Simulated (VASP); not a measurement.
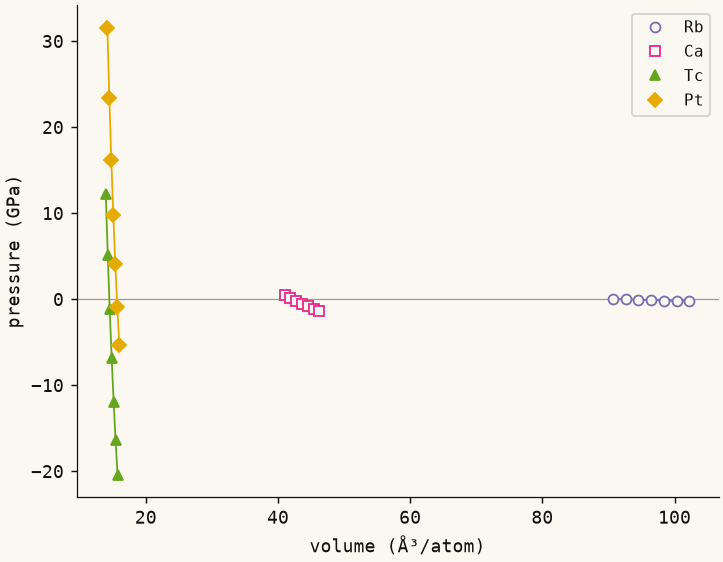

**Figure.** Pressure against volume, with one curve for each element, for Ca, Pt, Rb and Tc (all in space group Fm-3m (No. 225)).

Settings that differ: Rb: k mesh 6×6×6; Ca: k mesh 8×8×8; Tc: k mesh 12×12×12; Pt: k mesh 12×12×12.

The fitted equilibrium volumes, smallest first, are Tc 14.484, Pt 15.633, Ca 42.256, Rb 91.992 Å³/atom. The fitted bulk moduli, smallest first, are Rb 2.8, Ca 17.2, Pt 249.1, Tc 298.0 GPa. For Rb, the pressure falls from 0.04 GPa at volume 90.7 Å³/atom to −0.24 GPa at 102.2 Å³/atom, and changes sign near 91.9 Å³/atom. For Ca, the pressure falls from 0.51 GPa at volume 41.01 Å³/atom to −1.36 GPa at 46.25 Å³/atom, and changes sign near 42.20 Å³/atom. For Tc, the pressure falls from 12.23 GPa at volume 13.94 Å³/atom to −20.44 GPa at 15.72 Å³/atom, and changes sign near 14.48 Å³/atom.

How it was computed, with VASP 6.6.1: plane-wave DFT, no spin polarisation; energies at scaled volumes of the given cell, shape and fractions fixed, counted from the fit's minimum, third-order Birch-Murnaghan fit. Level: PBE.

| setting | value |
| --- | --- |
| occupations | Fermi–Dirac |
| smearing width | 0.05 eV |
| potentials | VASP PAW PBE potentials, recommended |
| wave cutoff | 520 eV |

Limits of the calculation: spin-orbit coupling left out, heavy elements (Pt).

Wall times: PBE single point (4 runs), 6.1 to 26 s each; PBE equation of state (28 runs), 6.3 s to 2.8 min each. They ran on one MPI rank of various AMD EPYC and Intel Xeon processors. Launch command: `mpirun -np 1 vasp_std > vasp.out`. The times give a sense of scale, and aren't a controlled comparison. The hosts were shared, so the times are rough.
